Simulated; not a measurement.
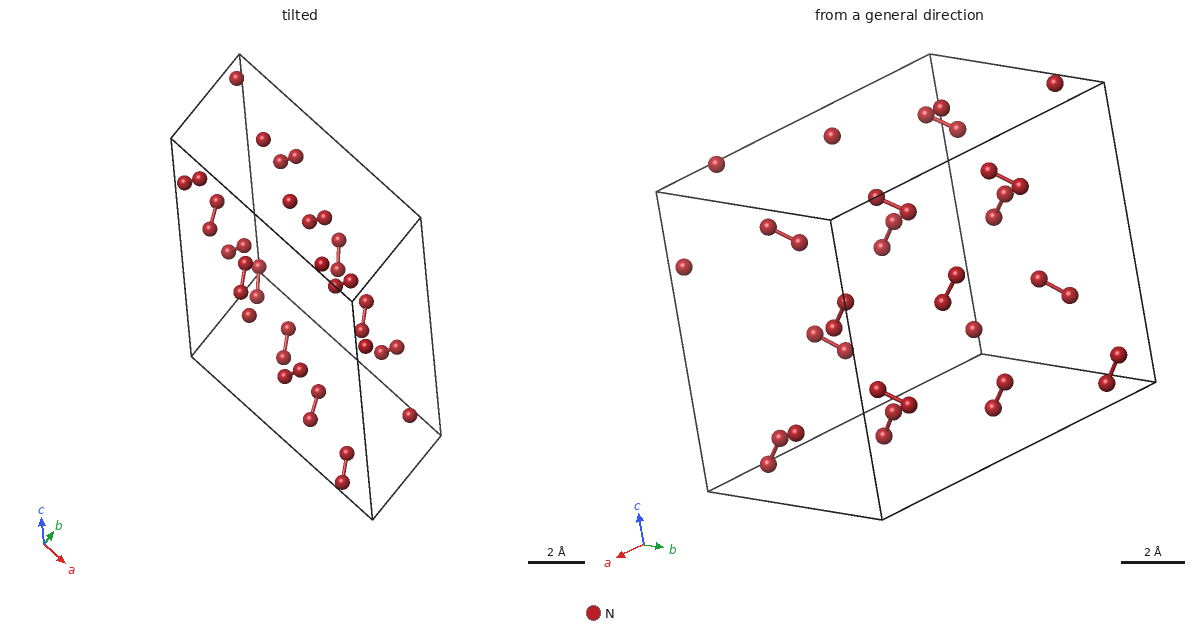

Figure: ball-and-stick view slightly off an axis and from a general direction. One supercell is framed, with atoms on its boundary repeated. The host is N, in a cell of 32 sites, and the cell carries a charge of -2.

> Identify the point defect.

A nitrogen vacancy. Around the empty site lies one N at about 1.6 Å.

Level of theory and settings: unnamed code, DFT PBE+D3(BJ), scalar-relativistic, plane waves, PAW, a 420 eV plane-wave basis, k-grid 2×2×2, Gaussian smearing of 0.01 eV, collinear spins.

> Does the cell have a net magnetic moment?

Yes, a net moment of 2.5 μB per cell in this solution, though bands are partly filled on the k-mesh, so it needn't be a moment of the defect.

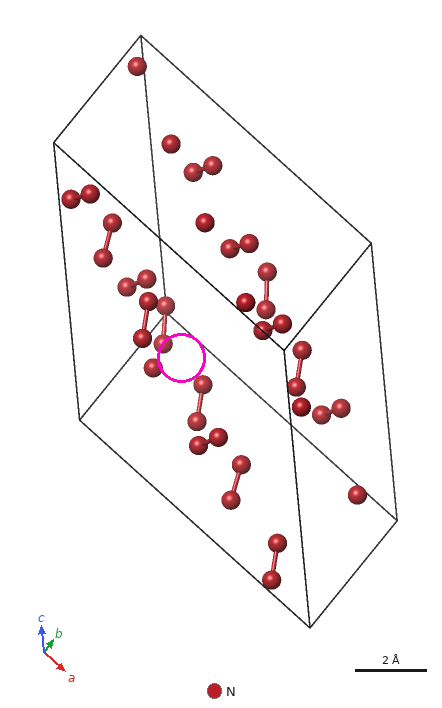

The same cell with a ring at the defect's site.

The atoms were relaxed in the host's cell with DFT PBE+D3(BJ), scalar-relativistic, plane waves, PAW.

Time and hardware: the PBE+D3(BJ) relaxation behind this (31 atoms in its input) took 68 s of wall time on 4 threads of Arm Neoverse V2, with a peak memory of 1.9 GiB. The machine was shared with other jobs. The program was a development build.
